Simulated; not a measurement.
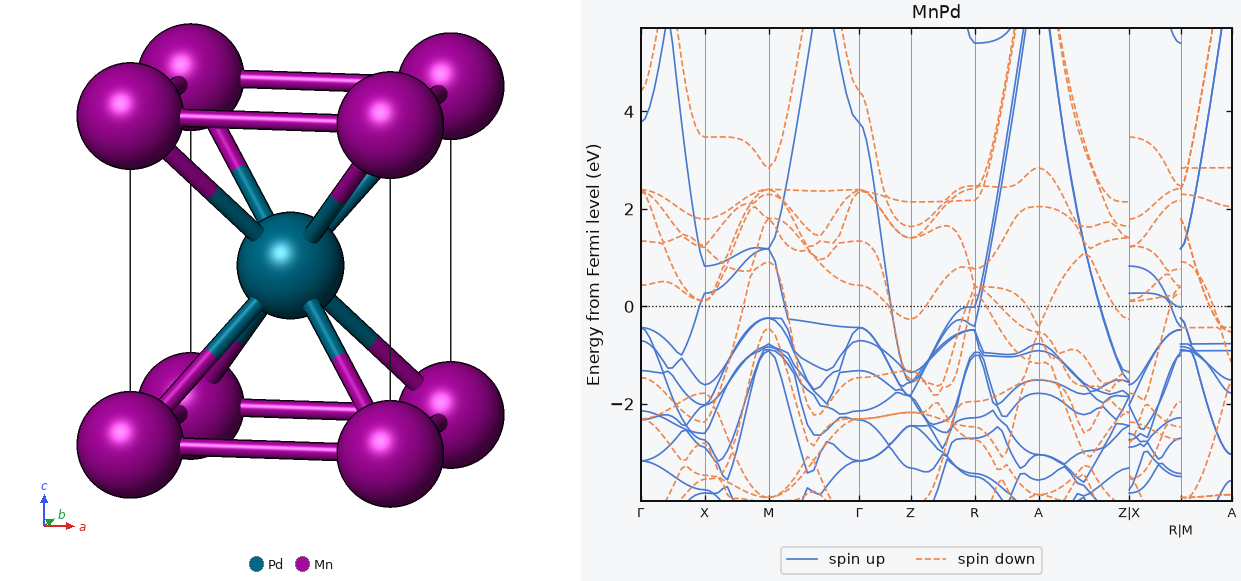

Band structure, beside the structure. Energies are counted from the Fermi level.

The material is MnPd, space group P4/mmm (No. 123), 2 atoms in the cell; a = 2.877 Å, c = 3.585 Å (tetragonal axes).

LDA, built-in PAW, collinear spin, ferromagnetic start, no spin-orbit coupling, 9×9×8 k mesh, 420 eV cutoff, Fermi-Dirac smearing of 0.05 eV.

Is there a gap at the Fermi level?

A metal: 2 spin-up and 3 spin-down bands cross the Fermi level along this path.

Which levels at A lie nearest to the Fermi level?

At A the nearest levels lie 0.43 eV below and 2.05 eV above the Fermi level.

The run ends ferromagnetic, with 4.34 μB a cell. The magnetic state is the one that this start led to; another may lie lower. The PAW data sets were made with another functional. The k mesh is thin for a metal, so its Fermi level is uncertain. The cell is at −10 GPa in this functional.

Timing: the LDA band structure behind this (2 atoms in its input) needed 4.5 s of wall time on 2 threads of Intel Xeon Platinum 8488C (Sapphire Rapids), with a peak memory of 0.45 GiB. The host was shared, and the program was a development build.
